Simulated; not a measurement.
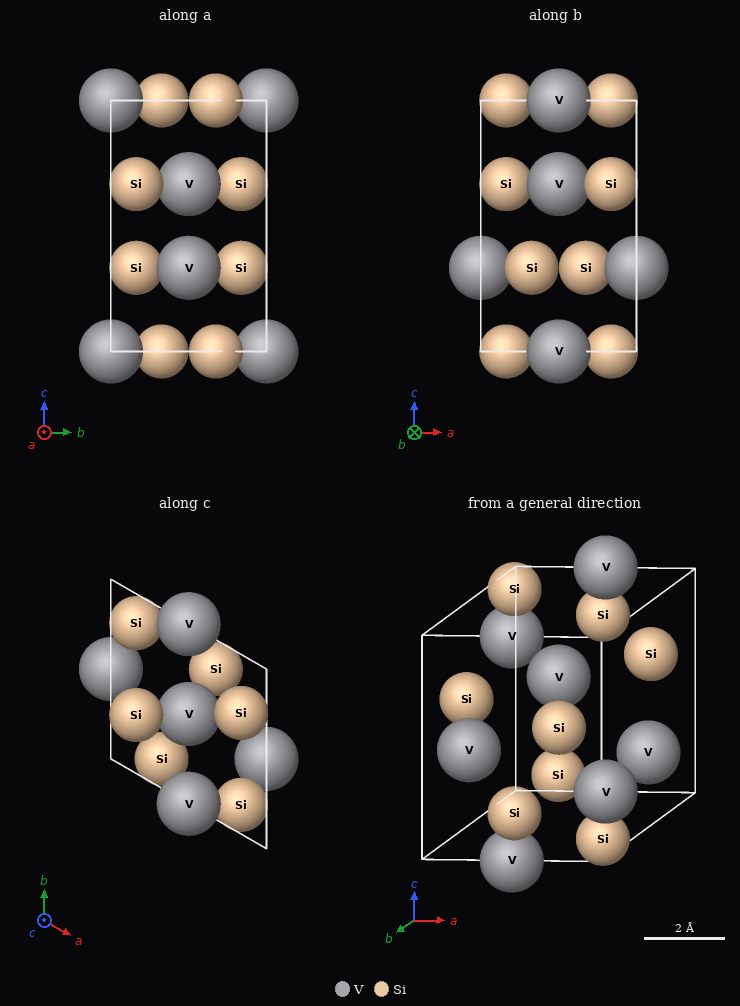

An orthographic spheres-only view of the structure, along the a axis, along the b axis, along the c axis and from a general direction. The conventional unit cell is outlined; an atom on or near a face, edge or corner is repeated at each equivalent position.

**Formula?**

VSi₂. The cell holds 3 V, 6 Si, counting shared atoms by their share.

**Which of the Bravais lattices applies?**

Primitive hexagonal.

**Give the space group.**

P6_422 (No. 181), with V on 3c and Si on 6i.

The cell started as a structure as deposited in the Crystallography Open Database. Cell shown after relaxation with DFT r2SCAN, scalar-relativistic, plane waves, PAW.

Run time: the r2SCAN cell relaxation behind this (9 atoms in its input) took 15 min on 2 threads of virtual AMD Turin (Zen 5), with a peak memory of 1.2 GiB. The host was shared, so the time is rough. The program was a development build.
